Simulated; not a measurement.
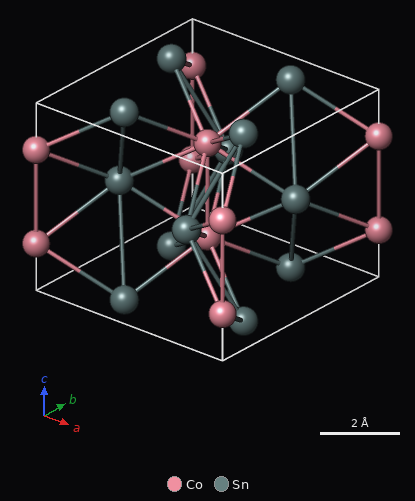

Lattice vibrations of crystalline CoSn2, at the zone centre. Style: ball-and-stick. Shown: the conventional cell (2 times the calculation's cell), from a free direction. Lengths and directions refer to the drawn axes.

Theory: DFT LDA, scalar-relativistic, plane waves, PAW. Settings: plane-wave cutoff 420 eV; k-point mesh 8 × 8 × 8; occupations fermi dirac; smearing width 0.15 eV; no spin polarisation.

The frequencies depend somewhat on the k-mesh and the smearing.

Question: List the optical modes.

Answer: The calculation's cell holds 6 atoms, so there are 15 optical modes, in 11 levels. The optical modes span B₁u + B₁g + 2E_u + 2A₂g + 2E_g + A₂u + A₁g + B₂g. No level is unstable.

```csv
level,symmetry,frequency (cm⁻¹),activity
1,B₁u,105,silent
2,B₁g,112,Raman-active
3,E_u,122,infrared-active
4,A₂g,122,silent
5,E_g,126,Raman-active
6,A₂u,144,infrared-active
7,A₁g,154,Raman-active
8,E_g,168,Raman-active
9,B₂g,177,Raman-active
10,E_u,198,infrared-active
11,A₂g,231,silent
```

In this calculation the crystal has no gap, so free carriers would screen its infrared response.

The displacement patterns (one member of each degenerate set), 6 of the levels:

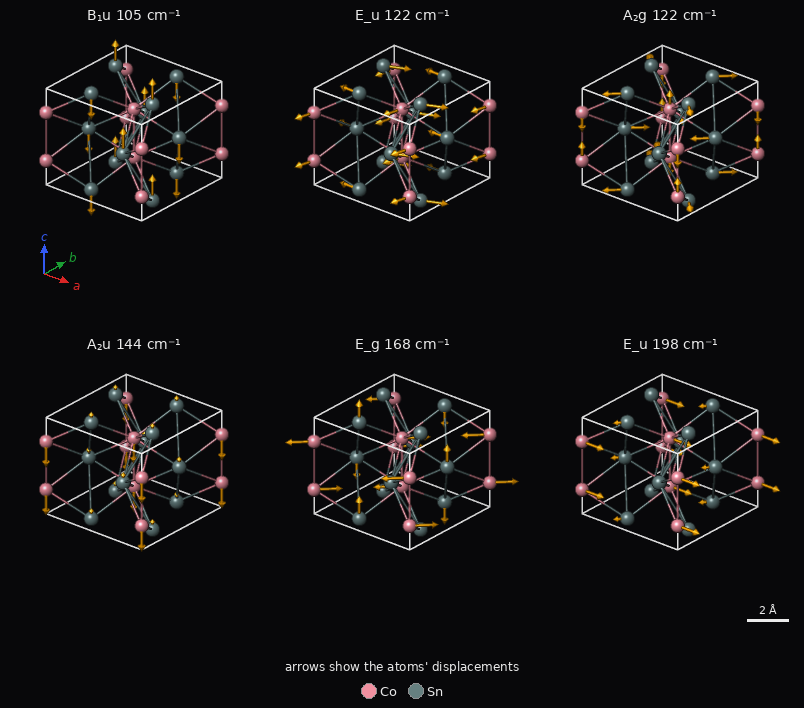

Limits of the set-up: an element that often carries a moment was run without spin polarisation.

Cost: the LDA phonon run behind this took 3.3 min on 4 threads of virtual AMD Turin (Zen 5), with a peak memory of 4.8 GiB. The command was `dft run input.yaml --threads 4 --pin off --max-ram 12288MiB --backend cpu --events-out ev --progress --plain --runs-dir out`. The host was shared, and the program was a development build.
